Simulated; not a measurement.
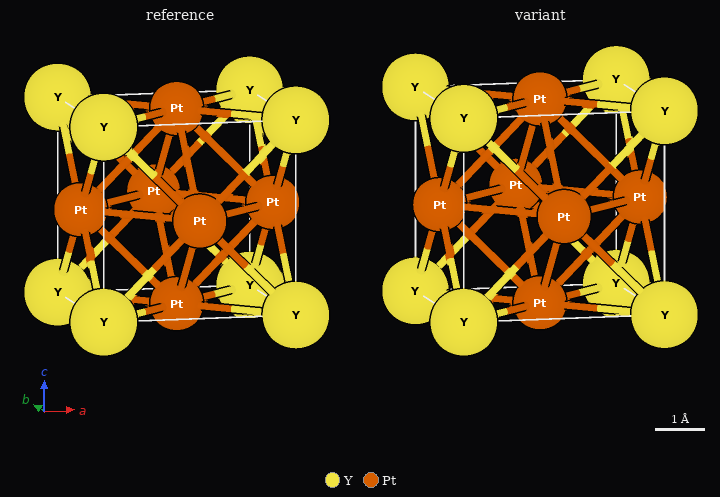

Left: crystalline YPt3 (set up in Pm-3m). Right: the same structure after one change, at the same scale. A ball-and-stick model of the cell of the calculation, seen slightly off an axis.

The calculation used an electronic-structure code, DFT PBEsol, scalar-relativistic, plane waves, PAW. Set-up: plane-wave cutoff 420 eV; k-point mesh 14 × 14 × 14; occupations gaussian; smearing width 0.1 eV; no spin polarisation.

> What distinguishes the right structure from the left one?

Equal strain along all axes, +4.5 %, is applied. Symmetry leaves the atoms no freedom, so this is a single point.

> What does the change do?

Energy change: +155 meV per atom. Pressure: 0.1 GPa before, −18.5 GPa after. All forces vanish by symmetry. Both are metals. Near-neighbour distances before and after: Pt–Y 2.872 → 3.001 Å, Pt–Pt 2.872 → 3.001 Å. The space group stays Pm-3m (No. 221).

Of two of the runs behind this (PBEsol single point; inputs of 4 atoms), the shorter took 4 s of wall time and the longer 12 s, on one thread of AMD EPYC 9R45 (Zen 5) or Arm Neoverse V2. The hosts were shared, so the times are rough. The program was a development build.
